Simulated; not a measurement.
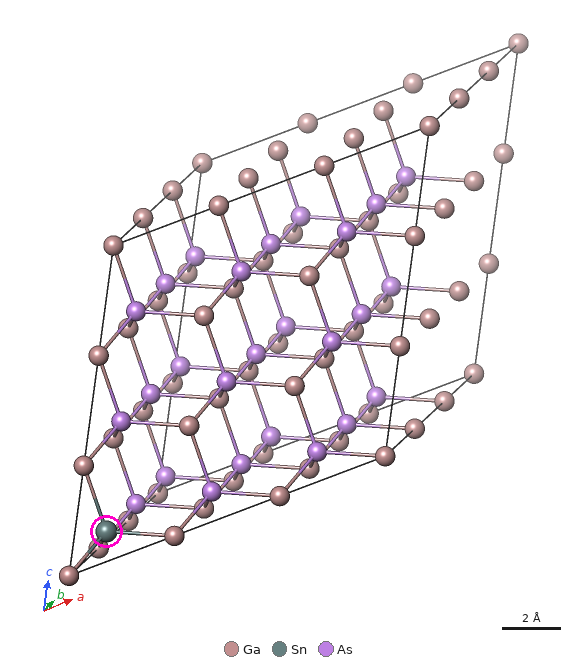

Crystal structure, ball-and-stick style, seen slightly off an axis. The simulation cell is outlined; an atom on or near a face, edge or corner is repeated at each equivalent position.

Lattice: a = 11.993 Å, b = 11.993 Å, c = 11.993 Å, α = 60.00°, β = 60.00°, γ = 60.00°.

The composition is Ga$_{27}$SnAs$_{26}$.

Q: State the lattice type.

A: Face-centred cubic.

Q: Identify the circled atom and its coordination.

A: It is the only tin atom in the cell, bonded to four Ga in a tetrahedral arrangement at about 2.4 Å.

Q: What is the coordination of As?

A: Each As has four Ga in a tetrahedral arrangement at about 2.4 Å.

Q: What kind of network do the bonds form?

A: The bonds build a three-dimensional framework.

It goes back to a structure as deposited in the Crystallography Open Database, repeated into a supercell with a point defect put in. Earlier steps of the study may have refined or changed the cell and positions. The program was used for an electronic-structure calculation on it.

Run time: a run of the calculation behind this (54 atoms in its input) took 79 s of wall time on 4 threads of Arm Neoverse V2, with a peak memory of 5.8 GiB. The host was shared, and the program was a development build.
